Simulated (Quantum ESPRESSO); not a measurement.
Geometry relaxation of MoS$_{2}$ (part 2 of 4)

The same run, continued: MoS$_{2}$ (3 atoms in the cell); Kohn-Sham DFT of a periodic cell, PW86PBE, GBRV 1.5 PBE, no spin polarisation (Quantum ESPRESSO 7.5); cutoff 612.26 eV, 6×7×3 k-mesh, cold smearing of 0.136 eV. The structure derives from a Materials Project entry.

Geometry of the input (Å; fractional positions):
```
3.3832  -0.0078  0.0900
-1.6983  2.7569  0.1509
0.1761  0.4426  6.3892
Mo 0.7839  0.7964  0.5381
S  0.4242  0.7633  0.2522
S  0.7919  0.4403  0.7097
```

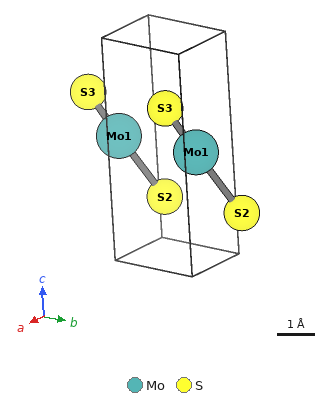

*The structure as given in the input (ball-and-stick view of the cell of the calculation, set on other vectors, seen slightly off an axis; atoms are numbered from 1 in the order of the input). An atom can appear more than once, as a periodic image.*

## The program's output, continued
```
   -52.1673 -26.3643 -26.2433 -26.1731  -3.2348  -2.8266   3.6702   4.3808
     5.0307   5.5873   7.0578   7.5762   8.5089  10.8994  11.4380  12.4684
    12.9720  15.0563  17.0900  17.2141

          k = 0.0882-0.5469-0.2294 (  2015 PWs)   bands (ev):

   -52.1673 -26.3643 -26.2432 -26.1731  -3.1616  -2.9152   3.7413   4.3016
     5.3290   5.5179   7.0334   7.2130   8.6352  10.9357  11.4871  12.3130
    12.6728  15.8860  16.6236  17.2627

          k = 0.0835-0.5596-0.0518 (  2020 PWs)   bands (ev):

   -52.1673 -26.3643 -26.2432 -26.1731  -3.2506  -2.8078   3.6339   4.3991
     5.0589   5.5921   7.0105   7.6127   8.5079  10.8851  11.3541  12.6441
    12.9022  15.2365  16.8935  17.2835

          k = 0.0794-0.3957 0.1135 (  2035 PWs)   bands (ev):

   -52.1753 -26.2941 -26.2134 -26.1890  -3.7545  -3.0650   4.0462   4.9868
     5.2911   5.8275   6.8926   7.8373   8.1982  10.7796  11.2405  11.9310
    12.9190  16.4517  17.2330  17.9169

          k = 0.0889-0.3704-0.2416 (  2030 PWs)   bands (ev):

   -52.1753 -26.2941 -26.2133 -26.1890  -3.6674  -3.1790   4.1786   4.9865
     5.5271   5.6947   6.9446   7.3524   8.2726  10.8925  11.4283  11.7107
    12.7168  16.7987  17.5192  17.9534

          k = 0.0842-0.3831-0.0641 (  2025 PWs)   bands (ev):

   -52.1753 -26.2941 -26.2133 -26.1890  -3.7990  -3.0054   3.8921   5.1197
     5.2337   5.8678   6.9087   7.9024   8.2700  10.7007  11.0902  12.0713
    12.8461  16.5401  17.3054  17.6189

          k = 0.0802-0.2192 0.1013 (  2046 PWs)   bands (ev):

   -52.1874 -26.2137 -26.2046 -26.1476  -4.4583  -3.3475   3.9078   5.4858
     6.2067   6.4895   6.5341   8.1735   8.8102  10.9352  11.2202  11.5441
    12.2552  16.4003  18.0594  18.4704

          k = 0.0897-0.1939-0.2539 (  2044 PWs)   bands (ev):

   -52.1874 -26.2138 -26.2046 -26.1476  -4.3396  -3.5244   4.4420   5.5614
     5.8132   6.4125   6.5459   7.6630   8.9515  11.0513  11.1694  11.7043
    12.1627  16.6247  18.2329  18.6509

          k = 0.0849-0.2066-0.0763 (  2037 PWs)   bands (ev):

   -52.1874 -26.2137 -26.2046 -26.1476  -4.4905  -3.2964   3.7555   5.5205
     6.2814   6.5078   6.5522   8.2398   8.8603  10.8989  11.2835  11.4360
    12.2169  16.3130  17.9721  18.6264

          k = 0.0809-0.0427 0.0890 (  2046 PWs)   bands (ev):

   -52.1945 -26.2281 -26.1696 -26.0896  -4.8421  -3.4726   3.4580   5.8477
     6.5564   6.8675   7.2580   8.0020   9.2139  11.2476  11.4027  11.6870
    11.8416  15.0229  17.7979  18.0558

          k = 0.0904-0.0174-0.2661 (  2044 PWs)   bands (ev):

   -52.1945 -26.2282 -26.1696 -26.0896  -4.6997  -3.7030   4.1291   5.8604
     6.2875   6.5618   7.2353   7.3769   9.5615  11.2358  11.5067  11.7105
    11.8268  15.2002  17.8076  18.9116

          k = 0.0857-0.0301-0.0886 (  2040 PWs)   bands (ev):

   -52.1945 -26.2281 -26.1696 -26.0896  -4.8429  -3.4712   3.4542   5.8468
     6.5597   6.8606   7.2720   8.0000   9.2121  11.2452  11.4186  11.6846
    11.8257  15.0237  17.8001  18.0636

          k = 0.2489 0.2375 0.0650 (  2044 PWs)   bands (ev):

   -52.1805 -26.2992 -26.1986 -26.1480  -4.0216  -3.1400   3.9137   4.9741
     5.3848   6.2900   7.1875   7.8761   8.2813  10.7323  11.1960  11.8282
    12.8966  16.7758  17.2673  17.8655

          k = 0.2584 0.2628-0.2902 (  2048 PWs)   bands (ev):

   -52.1805 -26.2992 -26.1986 -26.1480  -3.8844  -3.3254   4.2640   5.0541
     5.3398   6.1381   7.1942   7.4046   8.2416  11.0566  11.3259  11.6387
    12.7554  16.9799  17.5790  18.0564

          k = 0.2537 0.2501-0.1126 (  2036 PWs)   bands (ev):

   -52.1805 -26.2992 -26.1986 -26.1480  -3.9763  -3.2021   4.0942   4.8658
     5.3748   6.2458   7.1641   7.8892   8.1565  10.9137  11.2299  11.7766
    12.8993  16.6104  17.2984  18.1543

          k = 0.2496 0.4140 0.0527 (  2030 PWs)   bands (ev):

   -52.1717 -26.3415 -26.2182 -26.1807  -3.4575  -2.9166   3.8963   4.4730
     5.1923   6.0253   6.5549   7.6705   8.2281  10.7635  11.3350  12.0015
    13.2231  16.2475  17.6125  18.0248

          k = 0.2591 0.4393-0.3024 (  2034 PWs)   bands (ev):

   -52.1717 -26.3415 -26.2182 -26.1807  -3.3500  -3.0481   4.0730   4.4210
     5.4835   5.7624   6.5768   7.3025   8.2225  11.1477  11.3887  11.7330
    13.0406  16.9429  17.4284  17.9542

          k = 0.2544 0.4266-0.1248 (  2021 PWs)   bands (ev):

   -52.1717 -26.3415 -26.2182 -26.1807  -3.4225  -2.9585   4.0278   4.4990
     5.1059   5.8574   6.4627   7.8487   8.1566  11.0910  11.3226  11.8547
    13.3781  15.8866  17.4129  18.2612

          k = 0.2504 0.5904 0.0405 (  2018 PWs)   bands (ev):

   -52.1671 -26.3320 -26.2867 -26.1713  -3.1221  -2.7896   3.9380   4.2145
     5.1567   5.6804   6.1082   7.3341   8.7100  10.4850  11.9455  12.1636
    13.2385  15.6540  16.5873  18.4924

          k = 0.2599 0.6158-0.3147 (  2031 PWs)   bands (ev):

   -52.1672 -26.3320 -26.2868 -26.1714  -3.0381  -2.8878   3.8883   4.3153
     5.3981   5.8525   5.9861   6.8315   8.7628  10.5080  11.8016  12.2557
    12.9969  16.3740  17.3539  17.7613

          k = 0.2551 0.6031-0.1371 (  2031 PWs)   bands (ev):

   -52.1672 -26.3320 -26.2868 -26.1713  -3.1228  -2.7881   3.9484   4.2574
     5.1549   5.5719   6.0392   7.4494   8.7257  10.5042  11.9809  12.1963
    13.3131  15.5551  16.2963  18.6911

          k = 0.2460-0.4685 0.1140 (  2027 PWs)   bands (ev):

   -52.1702 -26.3434 -26.2368 -26.1774  -3.3207  -2.8975   4.0451   4.3094
     5.1599   5.9438   6.1727   7.6797   8.3037  10.9275  11.4662  12.0153
    13.3396  15.8815  16.9614  18.4234

          k = 0.2555-0.4432-0.2412 (  2024 PWs)   bands (ev):

   -52.1702 -26.3434 -26.2368 -26.1774  -3.2299  -3.0064   4.1367   4.2365
     5.5413   5.7916   6.2681   7.1561   8.3507  11.0188  11.5730  11.8123
    13.0393  16.7423  17.4878  17.8850

          k = 0.2507-0.4559-0.0636 (  2023 PWs)   bands (ev):

   -52.1702 -26.3433 -26.2368 -26.1774  -3.3481  -2.8639   3.9575   4.2978
     5.1468   6.0299   6.2777   7.6632   8.3269  10.7803  11.4119  12.1107
    13.2735  15.7600  17.3326  18.3228

          k = 0.2467-0.2920 0.1017 (  2043 PWs)   bands (ev):

   -52.1786 -26.3148 -26.1947 -26.1577  -3.8647  -3.1314   4.0238   4.8805
     5.2126   6.1207   7.1275   7.8875   8.1690  10.8423  11.2196  11.8095
    13.0646  16.4301  17.4539  18.2076

          k = 0.2562-0.2667-0.2534 (  2039 PWs)   bands (ev):

   -52.1786 -26.3148 -26.1947 -26.1577  -3.7472  -3.2850   4.2215   4.9618
     5.3973   5.9081   7.1451   7.3961   8.1829  11.0395  11.3544  11.5825
    12.9117  17.1243  17.4044  18.3000

          k = 0.2515-0.2794-0.0759 (  2034 PWs)   bands (ev):

   -52.1786 -26.3148 -26.1947 -26.1577  -3.8907  -3.0961   3.9387   4.8931
     5.2118   6.1619   7.1731   7.8855   8.2459  10.7389  11.2199  11.8204
    13.0363  16.4763  17.2968  18.0227

          k = 0.2474-0.1155 0.0895 (  2043 PWs)   bands (ev):

   -52.1860 -26.2564 -26.2097 -26.1209  -4.3169  -3.2906   3.9331   5.0782
     5.8312   6.5968   7.0032   7.9872   8.5166  10.8582  11.2636  11.8405
    12.3332  16.7266  17.4841  18.3513

          k = 0.2570-0.0902-0.2657 (  2049 PWs)   bands (ev):

   -52.1861 -26.2564 -26.2097 -26.1209  -4.1766  -3.4912   4.4739   5.2836
     5.4184   6.5639   6.9887   7.3318   8.5917  11.2080  11.3983  11.4871
    12.3756  17.0837  17.6195  18.1883

          k = 0.2522-0.1029-0.0881 (  2037 PWs)   bands (ev):

   -52.1860 -26.2564 -26.2096 -26.1209  -4.3184  -3.2884   3.9238   5.0958
     5.8320   6.5938   6.9947   7.9763   8.5333  10.8527  11.2278  11.8502
    12.3592  16.7510  17.4753  18.3537

          k = 0.2482 0.0610 0.0772 (  2038 PWs)   bands (ev):

   -52.1869 -26.2445 -26.2114 -26.1215  -4.3819  -3.2908   3.8483   5.2107
     5.9980   6.5310   6.9051   8.0900   8.6136  10.8053  11.2130  11.7741
    12.3180  16.7003  17.7999  18.4345

          k = 0.2577 0.0863-0.2779 (  2045 PWs)   bands (ev):

   -52.1869 -26.2445 -26.2114 -26.1215  -4.2335  -3.5064   4.4753   5.2913
     5.5732   6.4340   6.9132   7.5361   8.6441  11.2244  11.3376  11.5176
    12.2674  16.9593  17.9309  18.4588

          k = 0.2529 0.0736-0.1004 (  2038 PWs)   bands (ev):

   -52.1869 -26.2445 -26.2114 -26.1215  -4.3543  -3.3326   3.9781   5.1594
     5.9419   6.5204   6.9010   8.0613   8.5431  10.9435  11.2143  11.7237
    12.3286  16.7405  17.8283  18.3527

          k = 0.4162 0.3412 0.0532 (  2042 PWs)   bands (ev):

   -52.1729 -26.3849 -26.1819 -26.1665  -3.4010  -2.9696   3.5142   4.5316
     4.9612   6.0182   7.4060   7.6454   8.2518  10.7641  11.3505  12.6421
    13.0143  14.9296  17.2307  17.4287

          k = 0.4257 0.3665-0.3020 (  2034 PWs)   bands (ev):

   -52.1729 -26.3848 -26.1819 -26.1665  -3.2999  -3.0897   3.6350   4.4048
     5.3056   5.9149   6.9261   7.6260   8.4011  10.8866  11.4180  12.3209
    12.9012  15.8549  16.8415  17.4091

          k = 0.4209 0.3538-0.1244 (  2030 PWs)   bands (ev):

   -52.1729 -26.3848 -26.1819 -26.1665  -3.3863  -2.9863   3.5445   4.5128
     4.9690   5.9711   7.4269   7.5712   8.3008  10.8561  11.3750  12.4920
    13.1796  14.8500  17.3178  17.5154

          k = 0.4169 0.5176 0.0409 (  2033 PWs)   bands (ev):

   -52.1704 -26.3556 -26.2292 -26.1766  -3.2368  -2.8896   4.0662   4.1388
     4.9863   6.1523   6.2376   7.3357   8.6256  10.4597  11.6865  12.2576
    13.2649  15.2370  17.4206  18.4101

          k = 0.4264 0.5430-0.3142 (  2041 PWs)   bands (ev):

   -52.1704 -26.3556 -26.2293 -26.1767  -3.1436  -2.9984   4.0657   4.1829
     5.3578   5.9899   6.2824   6.8294   8.6997  10.4822  11.8460  12.1002
    12.9814  16.2337  17.5172  18.0177

          k = 0.4217 0.5303-0.1366 (  2041 PWs)   bands (ev):

   -52.1704 -26.3556 -26.2292 -26.1766  -3.2431  -2.8823   4.0462   4.1572
     5.0761   6.0086   6.1854   7.3991   8.6689  10.4738  11.6283  12.3196
    13.3119  15.5489  16.8119  18.7041

          k = 0.4176 0.6941 0.0287 (  2035 PWs)   bands (ev):

   -52.1705 -26.3524 -26.2323 -26.1766  -3.2377  -2.8879   4.0647   4.2187
     5.0652   5.8908   6.2404   7.3303   8.6922  10.4276  11.7077  12.3275
    13.2815  15.5080  16.7806  18.9408

          k = 0.4272 0.7194-0.3265 (  2032 PWs)   bands (ev):

   -52.1705 -26.3524 -26.2323 -26.1766  -3.1341  -3.0081   4.0514   4.2788
     5.4100   5.9645   6.1412   6.7853   8.7323  10.4406  11.8868  12.1264
    12.9764  16.3457  17.5431  17.8361

          k = 0.4224 0.7068-0.1489 (  2047 PWs)   bands (ev):

   -52.1705 -26.3524 -26.2324 -26.1767  -3.2528  -2.8689   4.0867   4.1520
     4.9075   6.1179   6.2938   7.3721   8.6489  10.4175  11.6099  12.2389
    13.3820  15.0496  17.5963  18.5594

          k = 0.4133-0.3648 0.1022 (  2035 PWs)   bands (ev):

   -52.1731 -26.3853 -26.1823 -26.1652  -3.3943  -2.9719   3.5459   4.5163
     4.9246   6.0176   7.3760   7.5533   8.3466  10.8437  11.3603  12.5703
    13.1255  14.8071  17.3677  17.5190

          k = 0.4228-0.3395-0.2530 (  2033 PWs)   bands (ev):

   -52.1731 -26.3853 -26.1822 -26.1652  -3.2737  -3.1147   3.6879   4.3602
     5.3822   5.9119   6.8098   7.5309   8.4452  10.9056  11.4408  12.2780
    12.9070  16.0466  16.9618  17.6294

          k = 0.4180-0.3522-0.0754 (  2037 PWs)   bands (ev):

   -52.1731 -26.3853 -26.1822 -26.1652  -3.4061  -2.9572   3.5201   4.5338
     4.8722   6.0450   7.4173   7.6792   8.2850  10.7853  11.3428  12.5854
    13.0745  14.6845  17.3205  17.3656

          k = 0.4140-0.1883 0.0899 (  2036 PWs)   bands (ev):

   -52.1762 -26.3586 -26.1885 -26.1522  -3.6219  -3.0485   3.7101   4.7250
     4.9837   6.1358   7.3768   7.6819   8.2641  10.7999  11.1285  12.6032
    12.8515  15.2894  17.1259  17.5042

          k = 0.4235-0.1630-0.2652 (  2041 PWs)   bands (ev):

   -52.1762 -26.3586 -26.1885 -26.1522  -3.4881  -3.2134   3.8870   4.6078
     5.4175   6.0505   6.8538   7.4403   8.3974  10.7963  11.4492  12.1572
    12.8272  16.4907  16.8342  18.1422

          k = 0.4187-0.1757-0.0877 (  2041 PWs)   bands (ev):

   -52.1762 -26.3586 -26.1885 -26.1522  -3.6202  -3.0513   3.7139   4.7491
     5.0007   6.1268   7.3298   7.6061   8.3116  10.7921  11.1129  12.6690
    12.8604  15.4653  17.2086  17.4735

          k = 0.4147-0.0118 0.0777 (  2031 PWs)   bands (ev):

   -52.1776 -26.3160 -26.1915 -26.1776  -3.7370  -3.0686   4.0492   4.9256
     5.0986   6.1325   6.5344   7.8608   8.3493  10.7753  10.8692  12.1039
    13.0641  16.5719  17.5269  18.6107

          k = 0.4242 0.0135-0.2775 (  2039 PWs)   bands (ev):

   -52.1776 -26.3161 -26.1916 -26.1776  -3.6010  -3.2402   4.3159   4.8444
     5.5327   5.7147   6.5401   7.3651   8.3765  10.8751  11.4056  11.7082
    12.8058  17.2414  17.7155  18.5785

          k = 0.4195 0.0008-0.0999 (  2033 PWs)   bands (ev):

   -52.1776 -26.3161 -26.1915 -26.1776  -3.7173  -3.0943   4.1172   4.9157
     5.1088   6.0747   6.4953   7.8541   8.3237  10.8393  10.9302  12.0719
    13.0447  16.6395  17.4365  18.8078

          k = 0.4155 0.1647 0.0654 (  2048 PWs)   bands (ev):

   -52.1761 -26.3530 -26.1883 -26.1585  -3.6338  -3.0409   3.7326   4.8066
     5.0190   6.1184   7.2172   7.6095   8.3090  10.7780  11.0215  12.6926
    12.8445  15.8310  17.2048  17.5036

          k = 0.4250 0.1900-0.2897 (  2050 PWs)   bands (ev):

   -52.1761 -26.3530 -26.1884 -26.1585  -3.5115  -3.1914   3.9028   4.6449
     5.3680   6.0042   6.9916   7.3775   8.3840  10.8057  11.4162  12.2030
    12.7270  16.3066  17.0391  17.9510

          k = 0.4202 0.1773-0.1121 (  2032 PWs)   bands (ev):

   -52.1761 -26.3530 -26.1883 -26.1585  -3.6062  -3.0741   3.7939   4.7026
     5.0504   6.1016   7.2554   7.6330   8.2692  10.7790  11.2107  12.4745
    12.8740  15.4808  17.2055  17.7434

     the Fermi energy is    10.0712 ev

!    total energy              =    -187.85555943 Ry
     estimated scf accuracy    <          1.7E-12 Ry
     smearing contrib. (-TS)   =       0.00000001 Ry
     internal energy E=F+TS    =    -187.85555945 Ry

     The total energy is F=E-TS. E is the sum of the following terms:
     one-electron contribution =     -96.85886920 Ry
     hartree contribution      =      58.21517029 Ry
     xc contribution           =     -36.34512506 Ry
     ewald contribution        =    -112.86673548 Ry

     convergence has been achieved in   8 iterations

     Forces acting on atoms (cartesian axes, Ry/au):

     atom    1 type  1   force =    -0.00018955    0.00011237   -0.00020332
     atom    2 type  2   force =     0.00018537   -0.00020892   -0.00043000
     atom    3 type  2   force =     0.00000418    0.00009654    0.00063332

     Total force =     0.000874     Total SCF correction =     0.000008
     Energy error            =      6.0E-06 Ry
     Gradient error          =      6.3E-04 Ry/Bohr

     number of scf cycles    =  25
     number of bfgs steps    =  24

     energy             old  =    -187.8555534147 Ry
     energy             new  =    -187.8555594319 Ry

     CASE: energy            _new < energy            _old

     new trust radius        =       0.0007884950 bohr
     new conv_thr            =            6.0E-12 Ry

ATOMIC_POSITIONS (crystal)
Mo               0.7756090325        0.8841833825        0.4999473148
S                0.1789264844        0.6397909612        0.2565481994
S                1.0454644831        0.4760256563        0.7435044957

     NEW-OLD atomic charge density approx. for the potential

     Self-consistent Calculation

     iteration #  1     ecut=    45.00 Ry     beta= 0.50
     Davidson diagonalization with overlap
     ethr =  1.00E-06,  avg # of iterations =  2.0

     Threshold (ethr) on eigenvalues was too large:
     Diagonalizing with lowered threshold

     Davidson diagonalization with overlap
     ethr =  3.58E-10,  avg # of iterations =  5.0

     total energy              =    -187.85556008 Ry
     estimated scf accuracy    <       0.00000004 Ry

     iteration #  2     ecut=    45.00 Ry     beta= 0.50
     Davidson diagonalization with overlap
     ethr =  1.63E-10,  avg # of iterations =  2.0

     total energy              =    -187.85556007 Ry
     estimated scf accuracy    <       0.00000010 Ry

     iteration #  3     ecut=    45.00 Ry     beta= 0.50
     Davidson diagonalization with overlap
     ethr =  1.63E-10,  avg # of iterations =  1.9

     total energy              =    -187.85556009 Ry
     estimated scf accuracy    <          6.2E-09 Ry

     iteration #  4     ecut=    45.00 Ry     beta= 0.50
     Davidson diagonalization with overlap
     ethr =  2.37E-11,  avg # of iterations =  1.0

     total energy              =    -187.85556009 Ry
     estimated scf accuracy    <          2.2E-10 Ry
```

Run time: the PW86PBE relaxation behind this (3 atoms in its input) took 7.7 min on one thread of AMD EPYC 9R45 (Zen 5). The command was `OMP_NUM_THREADS=1 pw.x -in pw.in > pw.out`. The host was shared, so the time is rough.
